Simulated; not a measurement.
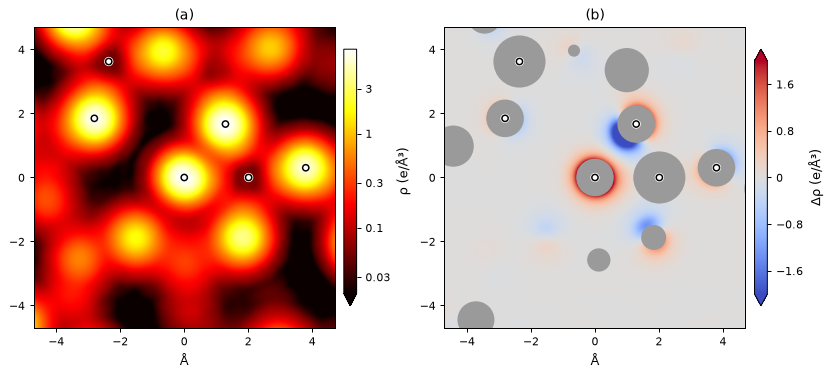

A point defect in Al2O3, in a 40-site supercell (relaxed): (a) valence pseudo-density and (b) its difference from the perfect crystal, on a plane through the defect site (centre) and two of its neighbours; periodic copies of the defect may show near the edges. Circles mark nuclei; grey discs cover the cores in (b).

Host space group C2/c; k mesh 2×2×2, Gaussian smearing of 0.05 eV; spin-polarised. The host cell comes from a database of computed structures, not from a measurement. Periodic copies of the defect are only 7.7 Å apart, so its states may overlap. The defect started at one place with small seeded moments; other sites and spin states weren't tried.

All numbers below come from DFT PBE, scalar-relativistic, plane waves, PAW.

Which defect is it: an aluminium vacancy, interstitial O or interstitial Li?

Interstitial O: the cell holds an extra atom off the host sites. Counted by group (filled d shells left out), the cell holds 6 valence electrons more than the perfect one, and a moment of 2.0 μB.

Run times: 4.1 min (neutral defect) and 9.8 s (perfect supercell), on 4 threads of Arm Neoverse N1 (shared host).
